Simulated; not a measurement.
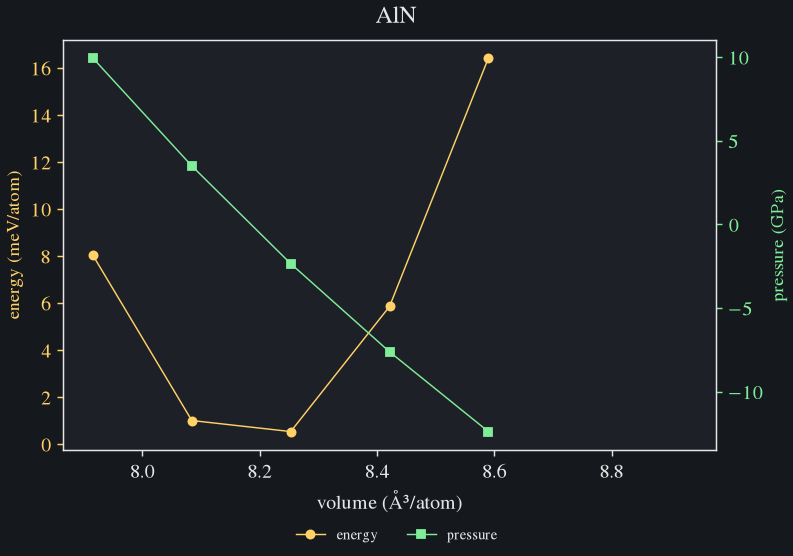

The plot gives the computed energy and pressure against volume for AlN, space group Fm-3m (No. 225).

Starting cell:
```cif
data_structure
_symmetry_space_group_name_H-M 'P 1'
_symmetry_Int_Tables_number 1
_cell_length_a 2.8772
_cell_length_b 2.8772
_cell_length_c 2.8772
_cell_angle_alpha 60.000
_cell_angle_beta 60.000
_cell_angle_gamma 60.000
_cell_volume 16.84
loop_
_atom_site_label
_atom_site_type_symbol
_atom_site_fract_x
_atom_site_fract_y
_atom_site_fract_z
_atom_site_occupancy
Al1 Al 0.50000 0.50000 0.50000 1
N1 N 0.00000 0.00000 0.00000 1
```

Method: plane-wave DFT, no spin polarisation; energies at scaled volumes of the given cell, shape and fractions fixed, counted from the fit's minimum, third-order Birch-Murnaghan fit. Level: PBE0.

- k mesh: 6×6×6
- occupations: Fermi–Dirac
- smearing width: 0.05 eV
- potentials: built-in PAW
- wave cutoff: 420 eV
- density cutoff: 1680 eV

The points at volume 8.7583 Å³/atom and 8.9267 Å³/atom are left out of the plot. What values does the calculation give there?

```
volume (Å³/atom)  energy (meV/atom)  pressure (GPa)
          8.7583              31.67          -16.71
          8.9267              51.45          -20.60
```

Caveats: coarse k mesh.

Time and hardware: the PBE0 equation of state behind this (2 atoms in its input) took 30 s of wall time on 2 threads of Arm Neoverse V1. The host was shared with other jobs. The program was a development build.
